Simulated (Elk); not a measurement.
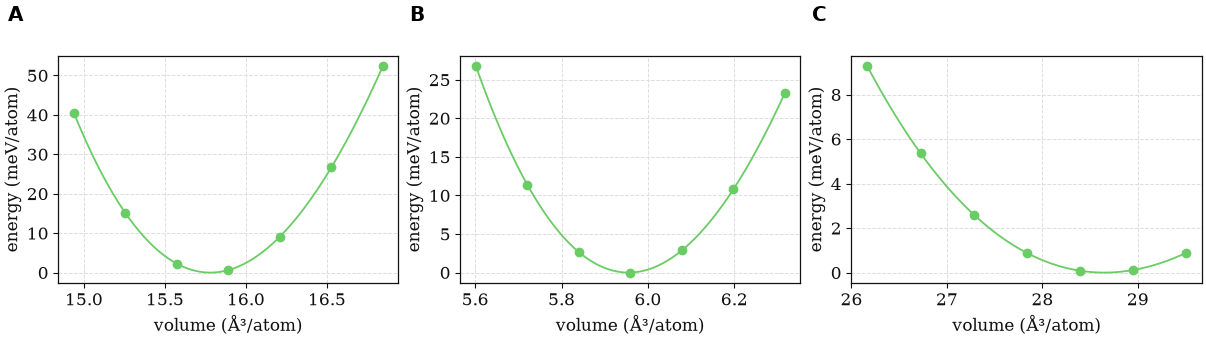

Each panel shows the energy against volume for one of these solids: BN, F-43m (No. 216); CsH, Pm-3m (No. 221); Mo, Im-3m (No. 229).

How it was computed, with Elk 11.2.3 (patched build): all-electron LAPW DFT, no spin polarisation; energies at scaled volumes of the given cell, shape and fractions fixed, counted from the fit's minimum, third-order Birch-Murnaghan fit. Level: PBE.

Q: Match the panels to the solids.

A: A is Mo (energy from 0.64 meV/atom to 52.37 meV/atom, V0 15.78 Å³/atom, B0 262 GPa); B is BN (energy from 0.00 meV/atom to 26.73 meV/atom, V0 5.955 Å³/atom, B0 372 GPa); C is CsH (energy from 0.09 meV/atom to 9.28 meV/atom, V0 28.65 Å³/atom, B0 11.7 GPa).

Cost: 3 timed runs behind this (PBE single point) needed 2 to 28 min of wall time each, on 4 threads of Arm Neoverse V1 or Intel Xeon Platinum 8375C (Ice Lake). The hosts were shared with other jobs, which can slow a run.
